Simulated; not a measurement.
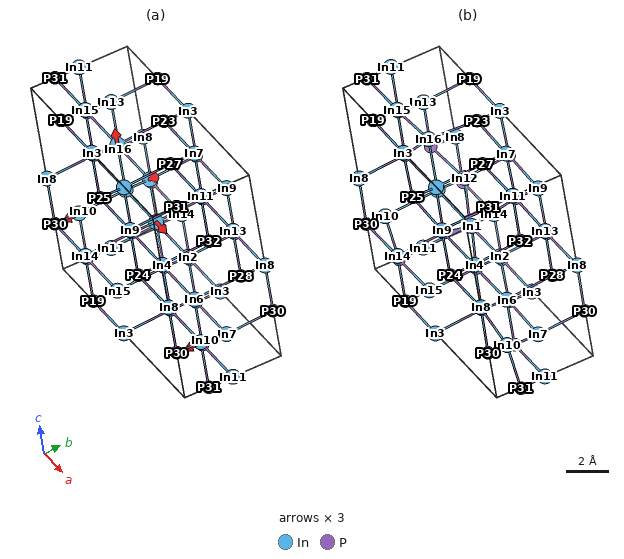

The structure of a defect cell of composition In$_{17}$P$_{15}$ (coarse preliminary run) before (left) and after (right) a relaxation, at one scale. The red arrows give the displacements, magnified 3 times.

The picture is a ball-and-stick view of the cell of the calculation (origin shifted), seen slightly off an axis.

Case: In on a P site (d), charge +0, atoms relaxed at the host's cell.

Method: DFT PBE, scalar-relativistic, plane waves, PAW. Set-up: plane-wave cutoff 420 eV; k-point mesh 1 × 1 × 1; occupations gaussian; smearing width 0.02 eV; no spin polarisation; atoms relaxed in a fixed cell; force threshold 0.025 eV/Å; at most 45 steps.

Question: Summarise the run.

Answer: The energy falls by 0.648 eV per cell of the calculation in 3 accepted moves (4 points after the start). The largest force component goes from 0.76 to 0.012 eV/Å. The line search rejected the trial step at point 3 of the run, counted from 0. The largest moves, 0.32 Å, are those of In atoms. Largest moves by element: In 0.32 Å, P 0.05 Å. The lattice vectors keep their values. Some distances before and after: In–In 2.581 → 2.902 Å, In–P 2.581 → 2.543 Å, In–P 2.581 → 2.571 Å. Among the angles between lasting bonds that change: In–P–In 109.5° → 101.8°, In–In–P 109.5° → 102.8°, P–In–P 109.5° → 115.3°. The run took 71 s on 4 threads of Arm Neoverse N1, with other jobs on the host, peak memory 0.89 GiB.

Limits of the set-up: the k-point mesh may be coarse for a cell with partly filled bands.
